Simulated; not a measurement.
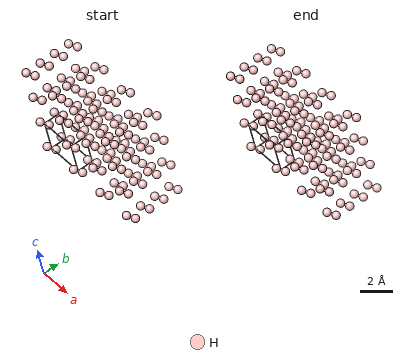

The structure of a crystal of H (set up in I4/mmm) before (left) and after (right) a relaxation, at one scale.

Style: ball-and-stick. Shown: the cell of the calculation, repeated 3 × 3 × 3 with one cell outlined, slightly off an axis.

Case: relaxed at 30 GPa.

These are results of DFT r2SCAN, scalar-relativistic, plane waves, PAW, not measurements.

Input
```yaml
crystal:
  lattice:
    - [-1.1451057205, 1.1451057205, 1.6067191302]
    - [1.1451057205, -1.1451057205, 1.6067191302]
    - [1.1451057205, 1.1451057205, -1.6067191302]
  atoms:
    - { symbol: H, position: [0.8889876399, 0.8889876399, 0.0] }
    - { symbol: H, position: [0.1110123601, 0.1110123601, 0.0] }
basis:
  ecutwfc: 500
kpoints:
  mp_grid: { grid: [14, 14, 14] }
hamiltonian:
  xc: r2scan
scf:
  occupations: { method: gaussian, width: 0.02 }
output:
  forces: true
  stress: true
  eigenvalues: true
relax:
  adjacent_minimum: "off"
  f_tol: 0.008
  max_steps: 50
  cell: { stress_tol: 0.08, p_target: 30.0 }
```

Question: Describe what moved and what it gained.

Answer: Over 4 accepted moves (6 points after the start) the energy rises by 81.0 meV per atom. With the target pressure of 30 GPa, the enthalpy E + pV changes by −22.9 meV per atom. Largest force component: 0.7 eV/Å at the start, 0.00011 eV/Å at the end. The pressure goes from 22.25 to 30.00 GPa. The SCF was repeated twice at an unchanged geometry on a basis and grid sized afresh for the cell, which shifted the energy by 0.3 meV per atom at most. The largest moves relative to the cell, 0.022 Å, are those of H1 and H2. H1 goes along [−1 −1 0]. The drawn cell changes as follows: a = b = c 2.281 → 2.179 Å (−4.5 %), α 119.7° → 120.0°, β 119.7° → 120.0°, γ 90.5° → 90.0°; the volume changes by −13.2 %. Among the contacts that change: H1–H2 0.713 → 0.727 Å. The space group stays I4/mmm (No. 139). The run took about 10 core-seconds on a shared host.
